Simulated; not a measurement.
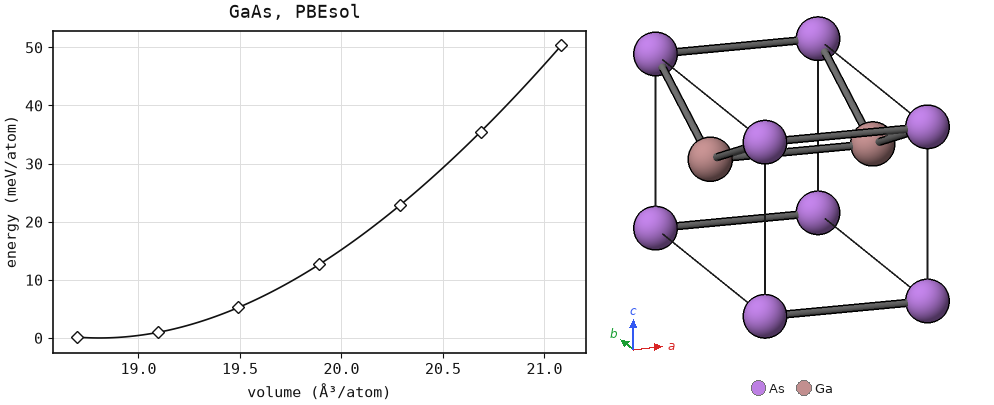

The plot gives the computed energy against volume for GaAs, space group Pmm2 (No. 25). The conventional cell is drawn beside the plot.

Cell as given: a = 2.675 Å, b = 5.269 Å, c = 2.822 Å, α = 90.00°, β = 90.00°, γ = 90.00°; 2 atoms.

How it was computed, with an electronic-structure code: plane-wave DFT, no spin polarisation; energies at scaled volumes of the given cell, shape and fractions fixed, counted from the fit's minimum, third-order Birch-Murnaghan fit. Level: PBEsol.

```
       setting        value
        k mesh       10×5×9
   occupations  Fermi–Dirac
smearing width      0.05 eV
    potentials   built-in PAW
   wave cutoff       420 eV
density cutoff      1680 eV
```

How stiff is the solid, and where is its volume at rest?

Answer. A third-order Birch–Murnaghan fit gives V0 = 18.81 Å³/atom, B0 = 72 GPa and B′ = 4.4.

Caveats: the atomic fractions, and in a volume scan the shape, are frozen while scaling, which makes layered, chain and framework solids too stiff.

The PBEsol equation of state behind this (2 atoms in its input) needed 15 s of wall time on 2 threads of Intel Xeon Platinum 8488C (Sapphire Rapids). The host was shared, and the program was a development build.
